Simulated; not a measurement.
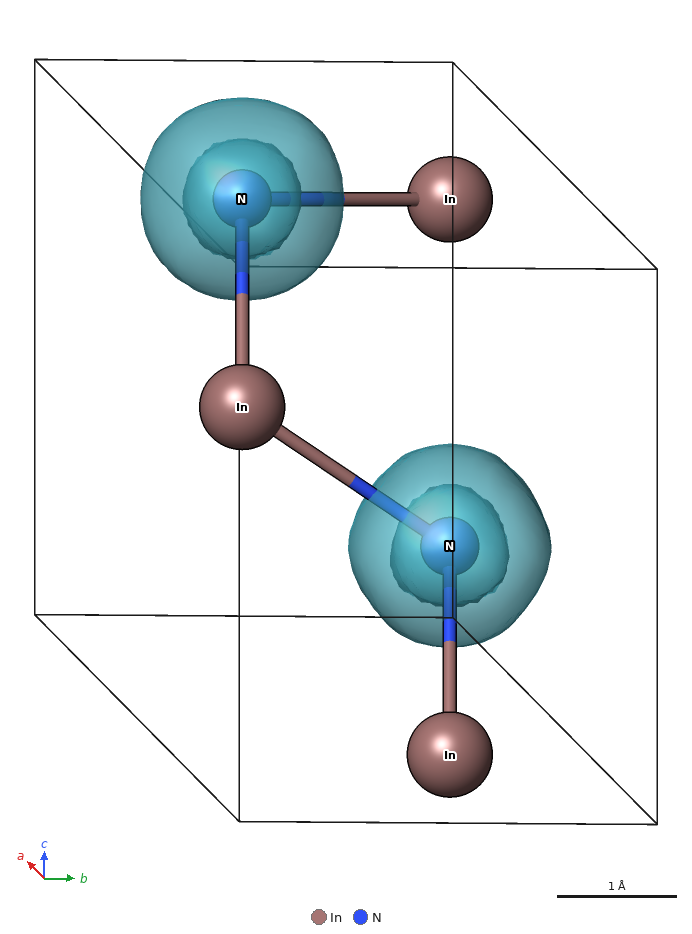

Figure 1: InN. Isosurface of the ELF at 0.75 (cyan), seen at an oblique angle. Only the valence region is drawn (cores and ρ < 0.01 e/Å³ removed). Sticks mark near contacts.

Space group P6₃mc.

Method: the program Kohn-Sham DFT of a periodic cell, r2SCAN, built-in PAW.

```
In N
1.0
     3.53300    0.00000    0.00000
    -1.76650    3.05967    0.00000
     0.00000    0.00000    5.69300
In N
2 2
Direct
  0.66667 0.33333 0.50000
  0.33333 0.66667 0.00000
  0.66667 0.33333 0.87500
  0.33333 0.66667 0.37500
```

Q: Identify the bonds, lone pairs and shells in this picture.

A: The surface consists of two regions wrapped around N (the valence shell of each), counted in one cell of 4 atoms. Regions shared between cells count once. Along the contacts the grid gives the following. In–N (2.13 Å): the ELF peaks at about 0.85 in the valence shell of N, 0.6 Å from its nucleus, and is about 0.25 at the midpoint (no localised pair shows between them).

Timing: the r2SCAN single point behind this (4 atoms in its input) took 6.1 s of wall time on 2 threads of Arm Neoverse V2, with a peak memory of 0.45 GiB. The host was shared, and the program was a development build.
